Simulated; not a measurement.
**Single-point calculation of NbN**

- system: NbN (Fm-3m, 2 atoms in the cell)
- method: DFT, PBE, plane waves, PAW

The structure derives from an entry of the Crystallography Open Database. The run did not end well.

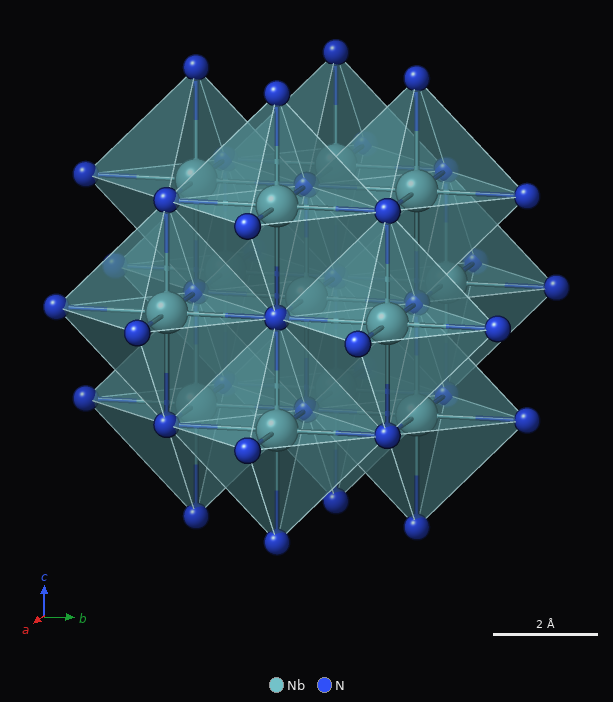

*The structure as given in the input (polyhedral view of the cell 4 times as large as that of the calculation, set on its symmetry axes, seen slightly off an axis; polyhedra are completed across the faces of the cell).*

### Input
```yaml
crystal:
  lattice:
    - [0.0, 2.2068341255, 2.2068341255]
    - [2.2068341255, 0.0, 2.2068341255]
    - [2.2068341255, 2.2068341255, 0.0]
  atoms:
    - { symbol: Nb, position: [0.5, 0.5, 0.5] }
    - { symbol: "N", position: [0.0, 0.0, 0.0] }
  symmetry: { detect: false }
basis:
  ecutwfc: 420
kpoints:
  mp_grid: { grid: [16, 16, 16] }
hamiltonian:
  xc: pbe
scf:
  occupations: { method: fermi_dirac, width: 0.15 }
output:
  forces: true
  eigenvalues: true
  stress: true
```

Machine: 1 thread of Intel Xeon @ 2.50GHz (Skylake/Cascade Lake), 189 GiB of memory available, shared host.

Command:
```bash
dft run input.yaml --threads 1 --pin off --max-ram 3072MiB --backend cpu --events-out ev --progress --plain --runs-dir out
```

### The program's output
```
Engine: dft, x86_64-unknown-linux-gnu
Pseudopotentials: kind: paw
Pseudopotential: Nb, paw, valence charge 13, recommended cutoff 420 eV (normal), Nb.paw
Pseudopotential: N, paw, valence charge 5, recommended cutoff 420 eV (normal), N.paw
Functional definition: PBE
  parameter kappa = 0.804
  parameter beta = 0.06672455060314922
  exchange = pbe_x(kappa = kappa, mu = beta*pi^2/3)
  correlation = pbe_c(beta = beta)
Crystal: 2 atoms, lattice volume = 21.495 Å³
Basis set: ecut = 420 eV, 411 PW (Γ), exchange–correlation on 48×48×48 points (8 copies of the dense FFT grid, shifted against one another)
Bands: 13, of which v1, the nominal top of the filled ones, is band 9 counted from 1 (8 counted from 0)
Symmetry: 1 space group operations
k-points: 2052 of 4096 (time reversal used)
Non-local potential: Nb, projectors of the file, l = 0: 3, l = 1: 2, l = 2: 2, l = 3: 1
Non-local potential: N, projectors of the file, l = 0: 2, l = 1: 2, l = 2: 1
PAW form: soft (Blöchl's): semilocal exchange-correlation on the pseudo side does not see the compensation charge
PAW one-centre angular grid: Nb, 590 points (default); XC on 64 Gauss nodes
PAW one-centre angular grid: N, 110 points (default); XC on 64 Gauss nodes
Initial density: superposition of atomic densities (neutral atoms: chi_scale 0, normalization atom), corrected by the library's trained network
Initial wavefunctions: pseudopotential atomic-orbital guess
Functional: x = pbe(κ = 0.804, μ = 0.2195149727645171), c = pbe(β = 0.06672455060314922)
```

### Outcome

- outcome: stopped at the time limit
- space group (tolerance 0.01 Å): Fm-3m (225)
- wall time: 55 s
- peak memory: 0.9 GiB

Settings chosen away from the usual ones: crystal.symmetry set to {"detect": false}. The run was cut off by its time limit, so the output is incomplete. Results for this metal are sensitive to the k-point mesh.
